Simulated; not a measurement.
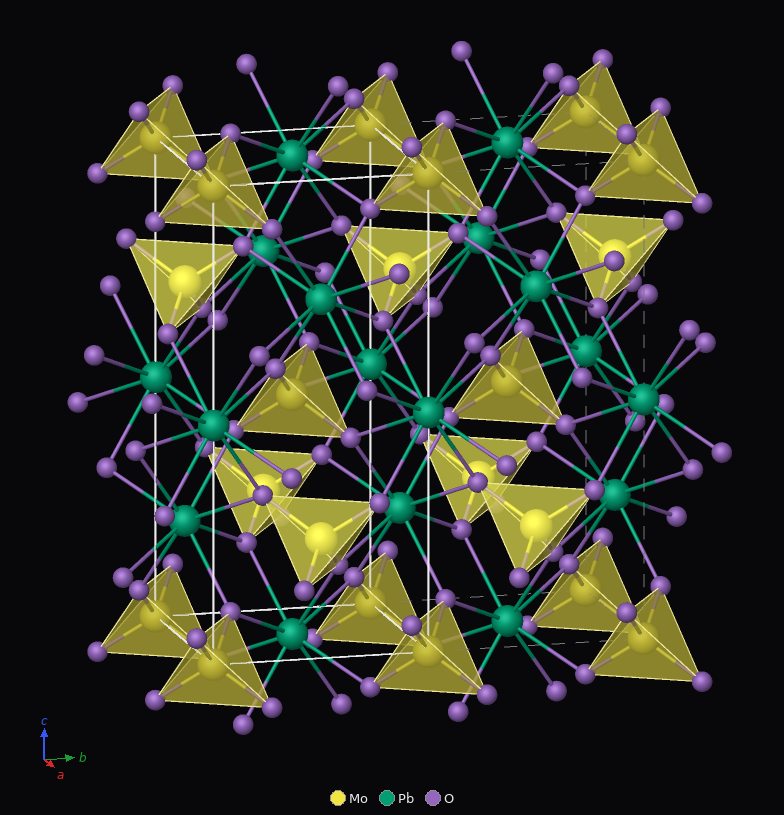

The image is a polyhedral drawing of a crystal, viewed slightly off an axis. The picture spans 1×2×1 cells, one conventional unit cell being drawn with solid lines. A few atoms beyond the faces are included.

Its composition is MoPbO4. The lattice is body-centred tetragonal and the space group I4_1/a (No. 88). Content of the cell: 4 Mo, 4 Pb, 16 O (Z = 4). The polyhedra are MoO4 tetrahedra; they share no atoms with one another. The Mo atoms are each bonded to four O in a tetrahedral arrangement. Each Pb has eight O. The coordination shell of O holds two Pb and one Mo. The bonds build a three-dimensional framework.

The starting point was a structure listed in the Materials Project. The geometry is the end of a relaxation with the program, DFT, r2SCAN+rVV10, plane waves, PAW.

The r2SCAN+rVV10 relaxation behind this (12 atoms in its input) took 92 s (wall time) on one NVIDIA H100 GPU, with 2 threads of AMD EPYC 7R13 (Zen 3). The host was shared, so the time is rough. The program was a development build.
